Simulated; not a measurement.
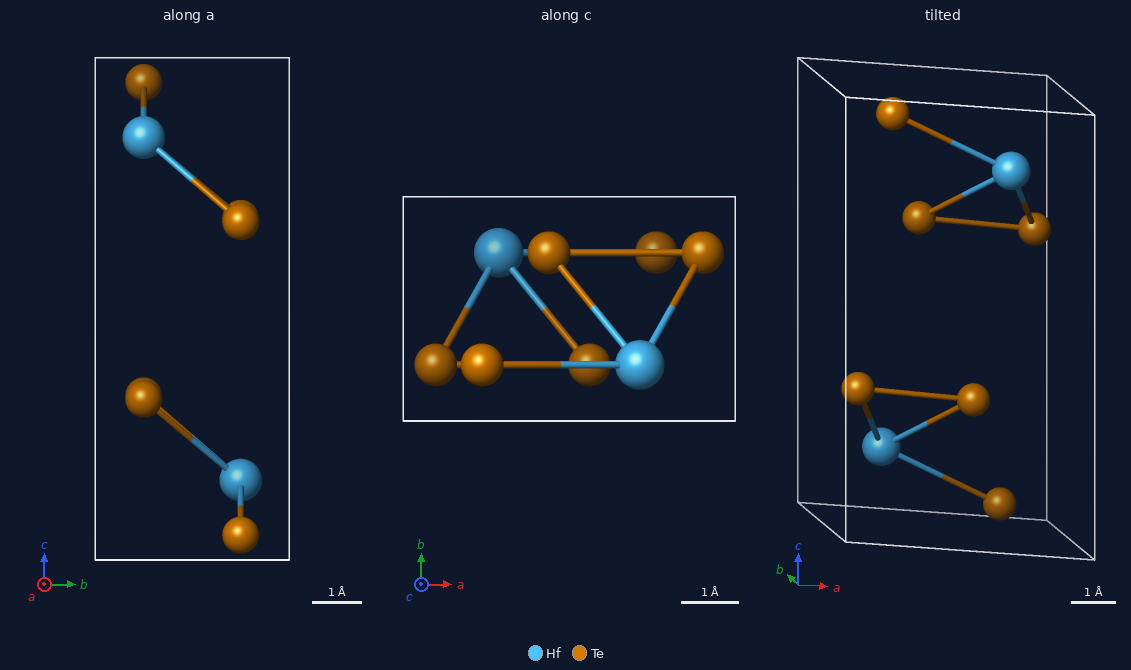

A ball-and-stick picture of a crystal structure, seen along the a axis, along the c axis and slightly off an axis. The conventional unit cell is drawn as a box. Cell: a = 5.947 Å, b = 3.985 Å, c = 10.419 Å, α = 90.00°, β = 97.83°, γ = 90.00°.

It has the composition HfTe₃. The symmetry is that of P2_1/m (No. 11), on a primitive monoclinic lattice. Counting shared atoms by their share gives 2 Hf, 6 Te, or 8 atoms. Counting atoms within bonding range gives coordination numbers of Hf 8 and Te 4.

The cell started as a structure listed in the Materials Project. Earlier steps of the study, as a rule a relaxation of our own, may have changed the cell and positions, so they can lie some per cent off the listed ones. It went into a calculation with the program.

The PBEsol single point behind this (8 atoms in its input) took 12 s (wall time) on 2 threads of Arm Neoverse V1, with a peak memory of 0.73 GiB. The host was shared with other jobs. The program was a development build.
